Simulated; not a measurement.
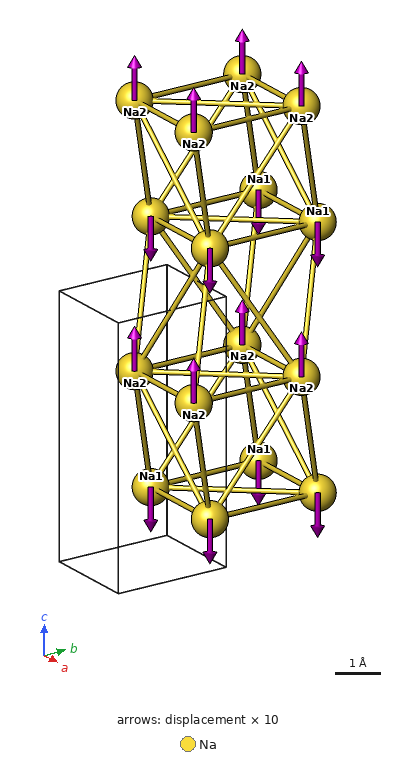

A symmetric starting cell of Na. The purple arrows show how the atoms are displaced (without the part that the change of the cell carries along), magnified 10 times. Besides, the cell is strained by +3.7 % along c and −5.3 % across it (volume −6.9 %). A ball-and-stick model of the cell of the calculation, repeated 2 × 2 × 2 with one cell outlined, seen slightly off an axis.

Level of theory: DFT PBE, scalar-relativistic, plane waves, PAW. Settings: plane-wave cutoff 420 eV; k-point mesh 12 × 12 × 6; occupations gaussian; smearing width 0.1 eV; no spin polarisation.

How are the atoms displaced, and what does the calculation give?

Answer. Atoms are displaced by 0.10 Å relative to the cell: Na1 0.10 Å along −c. No relaxation follows. The starting cell wasn't computed here and needn't be at equilibrium, so the pressure needn't be due to the change alone. The pressure is 0.6 GPa (not all of it need come from the change, since the unchanged cell can be under pressure at this level too). The principal stresses (compression positive) are −0.3 GPa along c and 1.0 GPa across it. The largest forces, 0.14 eV/Å, act on Na1 and Na2; on Na1 it points along +c. The forces point straight back along the displacements (cosine −1.00). Near-neighbour distances before and after: Na–Na 3.768 → 3.569 to 3.975 Å. The space group (tolerance 0.01 Å) goes from P6_3/mmc (No. 194) to P-3m1 (No. 164).

Timing: the PBE single point behind this (2 atoms in its input) took 2.4 s on one thread (processor not recorded). The program was a development build.
